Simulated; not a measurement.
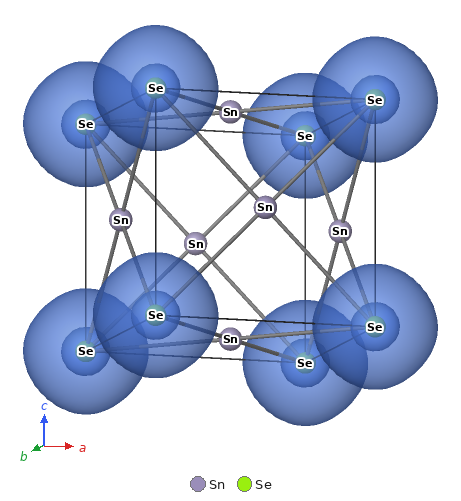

Figure 1: Sn₃Se. Isosurface of the ELF at 0.6 (blue), seen at an oblique angle. Core shells and regions of very low density are left out. Sticks mark near contacts.

Space group Pm-3m; a cell that goes back to a database of computed crystals (as listed there, or changed since), not necessarily the ambient phase.

Level of theory: DFT PBEsol, scalar-relativistic, plane waves, PAW.

Core electrons are frozen (PAW), and the valence fields are smoothed inside the atomic spheres.

Input

```
crystal:
  lattice:
    - [4.6596124226, 0.0, 0.0]
    - [0.0, 4.6596124226, 0.0]
    - [0.0, 0.0, 4.6596124226]
  atoms:
    - { symbol: Sn, position: [0.0, 0.5, 0.5] }
    - { symbol: Sn, position: [0.5, 0.0, 0.5] }
    - { symbol: Sn, position: [0.5, 0.5, 0.0] }
    - { symbol: Se, position: [0.0, 0.0, 0.0] }
basis:
  ecutwfc: 420
kpoints:
  mp_grid: { grid: [10, 10, 10] }
hamiltonian:
  xc: pbesol
scf:
  occupations: { method: gaussian, width: 0.15 }
output:
  forces: true
  stress: true
  eigenvalues: true
  write_density: true
  write_potential: true
  elf: true
  volumetric_format: npy
```

Run with:

```sh
dft run input.yaml --threads 1 --pin off --max-ram 2560MiB --backend cpu --events-out ev --progress --plain --runs-dir out
```

Below, planes, directions and counts refer to the conventional cell (a = 4.66 Å, b = 4.66 Å, c = 4.66 Å, α = 90.00°, β = 90.00°, γ = 90.00°).

Where are the electrons localised?

Answer. The ELF exceeds this value in one region wrapped around Se (its valence shell), counted in one cell of 4 atoms. Any copies at cell faces, edges or corners count once.

Values along some short contacts:
Sn–Se (3.29 Å): the ELF is about 0.20 at the midpoint; no localised pair shows between them.

Cost: the PBEsol single point behind this (4 atoms in its input) took 26 s of wall time on one thread of Intel Xeon at 2.5 GHz (Skylake/Cascade Lake), with a peak memory of 0.45 GiB. The host was shared with other jobs. The program was a development build.
